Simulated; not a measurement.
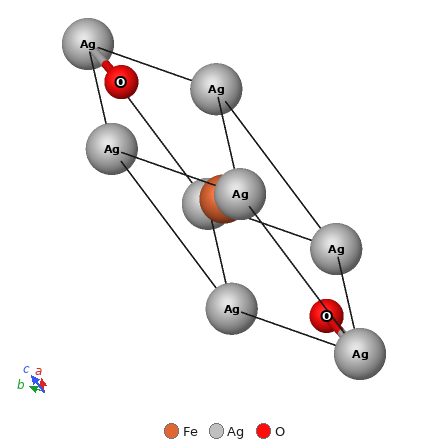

System: FeAgO₂, space group R-3m (No. 166). The picture shows the cell.

Structure:
```
CELL_PARAMETERS angstrom
1.38360 0.79882 7.47424
-1.38360 0.79882 7.47424
0.00000 -1.59765 7.47424
ATOMIC_POSITIONS crystal
Fe 0.50000 0.50000 0.50000
Ag 0.00000 0.00000 0.00000
O 0.12293 0.12293 0.12293
O 0.87707 0.87707 0.87707
```

One of the inputs:
```
crystal:
  lattice:
    - [1.3836014792, 0.7988226865, 7.4742364573]
    - [-1.3836014792, 0.7988226865, 7.4742364573]
    - [0.0, -1.597645373, 7.4742364573]
  atoms:
    - { symbol: Fe, position: [0.5, 0.5, 0.5] }
    - { symbol: Ag, position: [0.0, 0.0, 0.0] }
    - { symbol: O, position: [0.122929184, 0.122929184, 0.122929184] }
    - { symbol: O, position: [0.877070816, 0.877070816, 0.877070816] }
basis:
  ecutwfc: 420
  ecutrho_ratio: 4
kpoints:
  mp_grid: { grid: [14, 14, 14] }
hamiltonian:
  xc: lda
scf:
  occupations: { method: gaussian, width: 0.05 }
output:
  forces: true
  stress: true
  eigenvalues: true
```

Run as:
```bash
dft run input.yaml --threads 4 --pin off --max-ram 9216MiB --backend cpu --events-out ev --progress --plain --runs-dir out
```

How it was computed, with an electronic-structure code: plane-wave density functional theory, PAW datasets, Gaussian smearing 0.05 eV: magnetic starts at the geometry given; energies counted from the first row's state on a like mesh; signs (u up, d down) over the magnetic atoms in order. Level: LDA, collinear spin.

PAW set soft_2; wave cutoff 420 eV; k mesh of first row 14×14×14.

Key: 1 = ferromagnetic (signs u); 2 = no spin polarisation; 3 = small parallel starting moments (signs u).

Describe the result: the energy relative to the first start of each magnetic start.

Among these starts the lowest are no. 1 and no. 3, which are equal within what the calculation resolves; no. 2 is 55.35 meV/atom higher. In rising order: no. 1 (0.00), no. 3 (0.00), no. 2 (55.35), in meV/atom. The largest moment, in μB, is 1.442 for no. 1, 0.000 for no. 2 and 1.442 for no. 3. The pressure, in GPa, is −6.92 for no. 1, −9.49 for no. 2 and −6.92 for no. 3.

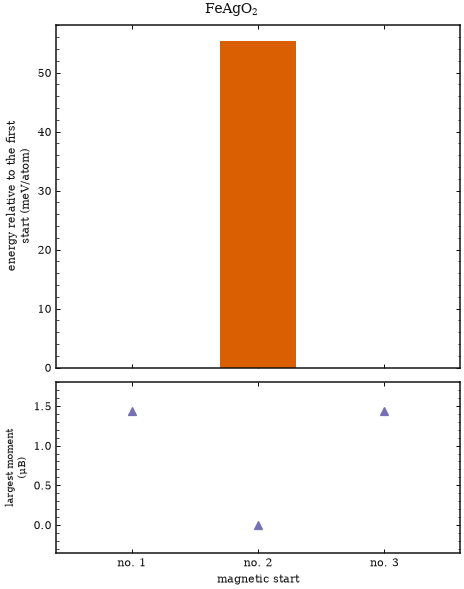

Wall time of the runs with 4 atoms in the input, where recorded: LDA single point (2 runs), 5.4 to 17 s each; LDA fixed-volume relaxation, 2.8 min. They ran on 4 threads of Arm Neoverse V2. The times give a sense of scale, and aren't a controlled comparison. The hosts were shared, and the program was a development build.
